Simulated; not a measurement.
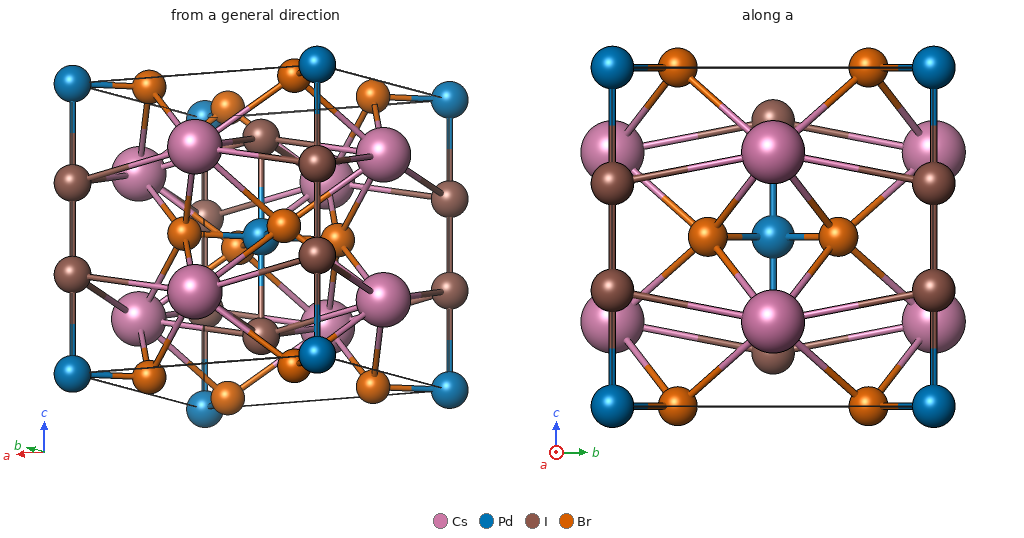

Structure drawing (ball-and-stick), viewed from a general direction and along the a axis. Lines trace the edges of the conventional unit cell.

The lattice constants are a = 8.568 Å, b = 8.568 Å, c = 9.030 Å, α = 90.00°, β = 90.00°, γ = 90.00°.

Treated as bonds: Br–Cs up to 4.73 Å, Br–Pd up to 3.10 Å, Cs–I up to 4.98 Å, I–I up to 3.22 Å, I–Pd up to 3.61 Å (cut-off distances).

Q: Which compound is drawn?

A: Cs2PdI2Br4. The cell holds 4 Cs, 2 Pd, 4 I, 8 Br, counting shared atoms by their share.

Q: Give the crystal system and centring.

A: Body-centred tetragonal.

Q: What is the Hermann-Mauguin symbol of the space group?

A: I4/mmm (No. 139), with Cs on 4d, Pd on 2a, I on 4e and Br on 8h.

Q: What is Pd bonded to?

A: Four Br and two I in a distorted octahedral arrangement (about 2.5 Å to Br, 3.1 Å to I).

Q: What kind of network do the bonds form?

A: With all bonds counted the structure is a three-dimensional framework. Leaving out the bonds to Cs, what remains is PdI2Br4 chains along [001].

Provenance: a structure as deposited in the Crystallography Open Database. Earlier steps of the study may have refined or changed the cell and positions. The program was used for an electronic-structure calculation on it.

Run time: the r2SCAN single point behind this (9 atoms in its input) took 18 s of wall time on 2 threads of AMD EPYC 7R13 (Zen 3), with a peak memory of 1.9 GiB. Launch command: `dft run input.yaml --threads 2 --pin off --max-ram 20275MiB --backend cpu --events-out ev --progress --plain --runs-dir out`. The host was shared, so the time is rough. The program was a development build.
